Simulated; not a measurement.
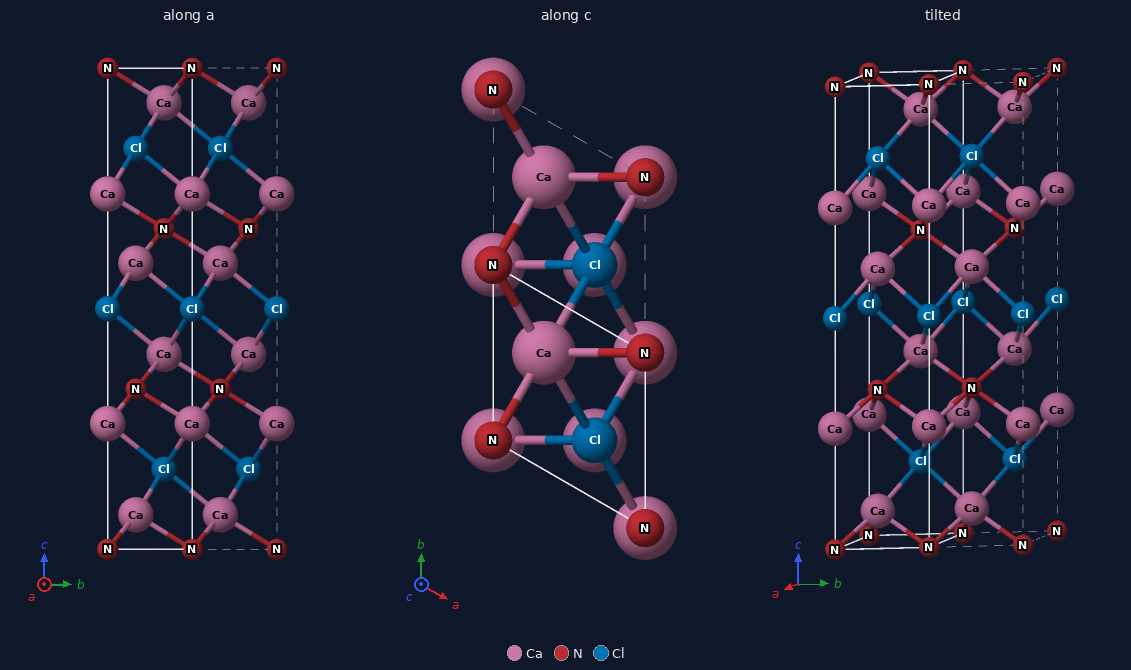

View along the a axis, along the c axis and slightly off an axis, drawn as a ball-and-stick model. The conventional unit cell (solid box) is repeated to 1×2×1 cells. Cell: a = 3.725 Å, b = 3.725 Å, c = 18.360 Å, α = 90.00°, β = 90.00°, γ = 120.00°.

Summary of the structure:

- The material is Ca₂NCl.
- The symmetry is that of R-3m (No. 166), on a rhombohedral (trigonal R) lattice.
- The cell has 12 atoms, namely 6 Ca, 3 N, 3 Cl.
- Each Ca atom is coordinated by three Cl and three N in a distorted octahedral arrangement (about 2.8 Å to Cl, 2.5 Å to N). Each N has six Ca in a distorted octahedral arrangement at about 2.5 Å. Each Cl atom is coordinated by six Ca in a distorted octahedral arrangement at about 2.8 Å.
- The bonds build a three-dimensional framework.

The model was built from a structure listed in the Materials Project, with elements exchanged, so it need not be a known form of the compound. The cell was then strained or its atoms displaced on purpose. It went into a calculation with the program.

At this level of theory the cell isn't at rest (force components up to 2.2 eV/Å), so its distances can differ from those at equilibrium, the more so the softer the solid.

Timing: the PBEsol single point behind this (4 atoms in its input) took 5.8 s of wall time on one thread (processor not recorded). Command: `dft run input.yaml --threads 1 --pin off --max-ram 1331MiB --backend cpu --events-out ev --progress --plain --runs-dir out`. The program was a development build.
